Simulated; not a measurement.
Cell and atoms:

```cif
data_structure
_symmetry_space_group_name_H-M 'P 1'
_symmetry_Int_Tables_number 1
_cell_length_a 6.5258
_cell_length_b 6.5258
_cell_length_c 9.3668
_cell_angle_alpha 69.614
_cell_angle_beta 69.614
_cell_angle_gamma 60.000
_cell_volume 316.27
loop_
_atom_site_label
_atom_site_type_symbol
_atom_site_fract_x
_atom_site_fract_y
_atom_site_fract_z
_atom_site_occupancy
C1 C 0.26820 0.48263 0.63616 1
C2 C 0.41110 0.05424 0.63588 1
C3 C 0.98293 0.34019 0.63485 1
C4 C 0.12566 0.91169 0.63512 1
C5 C 0.69707 0.19708 0.63568 1
C6 C 0.83962 0.76834 0.63625 1
C7 C 0.55388 0.62557 0.63618 1
C8 C 0.93542 0.14988 0.63456 1
C9 C 0.07784 0.72091 0.63593 1
C10 C 0.64911 0.00648 0.63622 1
C11 C 0.79218 0.57791 0.63588 1
C12 C 0.36351 0.86383 0.63578 1
C13 C 0.50630 0.43500 0.63627 1
C14 C 0.22075 0.29241 0.63550 1
C15 C 0.23732 0.67082 0.20041 1
C16 C 0.37781 0.24646 0.19995 1
C17 C 0.94897 0.52919 0.20083 1
C18 C 0.09444 0.10356 0.20094 1
C19 C 0.66340 0.38844 0.20026 1
C20 C 0.80571 0.96153 0.19518 1
C21 C 0.52146 0.81577 0.20014 1
C22 C 0.90232 0.34150 0.20097 1
C23 C 0.04929 0.91256 0.19595 1
C24 C 0.61473 0.20004 0.19973 1
C25 C 0.75703 0.76737 0.20034 1
C26 C 0.33047 0.05532 0.20017 1
C27 C 0.47422 0.62447 0.20028 1
C28 C 0.18833 0.48259 0.20023 1
B1 B 0.00000 0.00000 0.00000 1
```

Q: What crystal do these data define?

A: Formula: BC₂₈. Space group: P1, with no symmetry beyond the lattice. One cell contains 1 B, 28 C, 29 atoms in all.

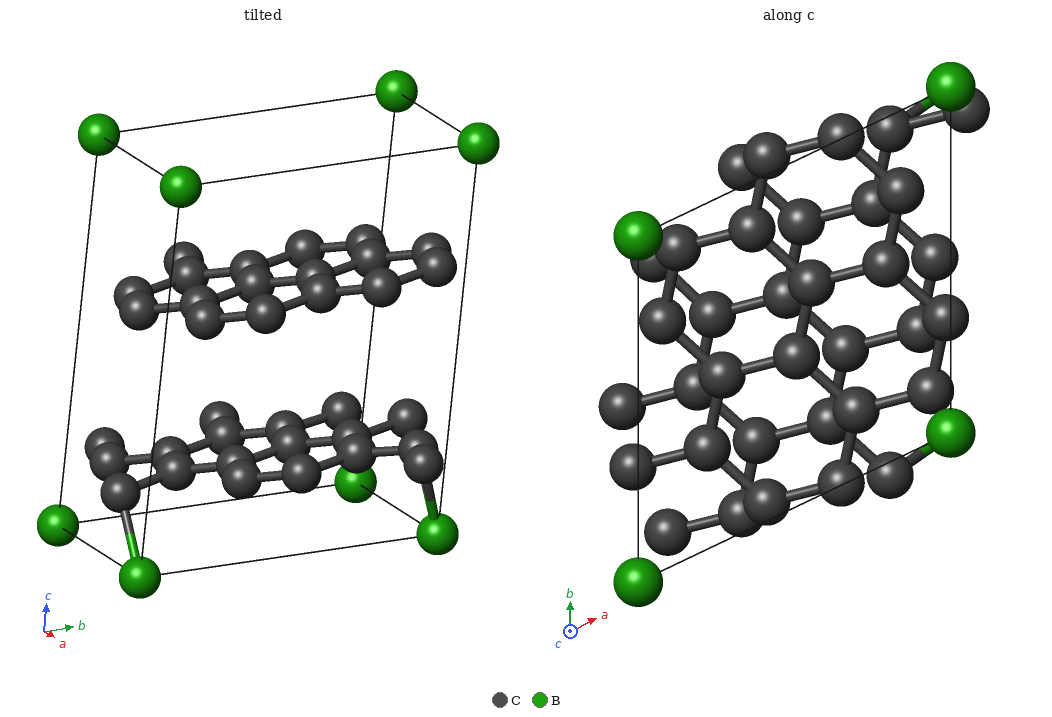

The image is a ball-and-stick drawing of a crystal, viewed slightly off an axis and along the c axis. Lines trace the edges of the simulation cell. Some neighbours outside the box are added. Colours: boron green, carbon dark grey.

Origin of the cell: a structure listed in the Materials Project, repeated into a supercell with a point defect put in. Later steps of the study changed the cell or its atoms. The program was used for an electronic-structure calculation on it.

Run time: the PBE path search behind this (29 atoms in its input) took 12 min of wall time on 4 threads of Intel Xeon 6975P-C (Granite Rapids), with a peak memory of 4.1 GiB. The command was `dft run input.yaml --threads 4 --pin off --max-ram 10240MiB --backend cpu --events-out ev --progress --plain --runs-dir out`. The host was shared with other jobs. The program was a development build.
